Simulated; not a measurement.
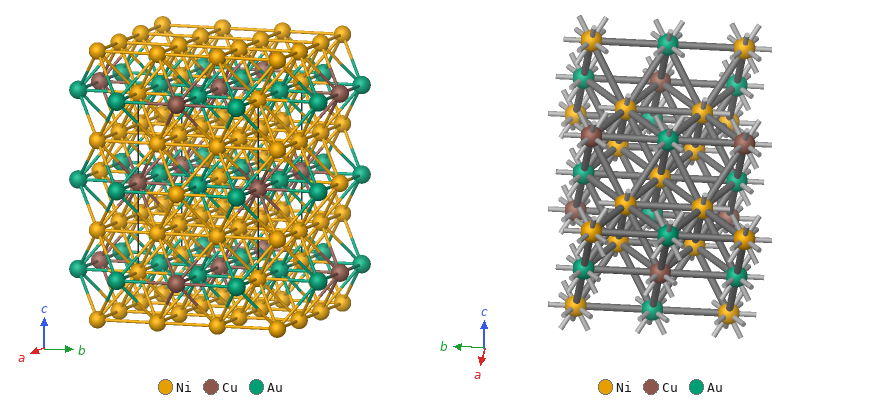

Left: the structure. Right: its underlying net. Nodes are coloured by element. Short stubs are edges that leave the cut-out.

CuNi₅Au₂ (space group I4/mmm, No. 139). Coordinates: the geometry relaxed with DFT PBE, scalar-relativistic, plane waves, PAW.

Bonds are taken as Au–Cu below 2.9 Å, Au–Ni below 3 Å, Cu–Ni below 3 Å and Ni–Ni below 3 Å; no other contact counts. The graph is simplified in the usual way: terminal and isolated atoms are pruned, two-connected atoms become edges.

The result is a uninodal 12-connected, three-periodic net: Ni, Cu and Au are 12-connected nodes. It is the fcu net, known from cubic close packing. It is a single net, without interpenetration.

```csv
node,links,point symbol,coordination sequence
"Ni, Cu and Au",12,3²⁴·4³⁶·5⁶,12 42 92 162 252 362 492 642
```

Timing: the PBE cell relaxation behind this (8 atoms in its input) took 6.8 min (wall time) on one thread (processor not recorded). The program was a development build.
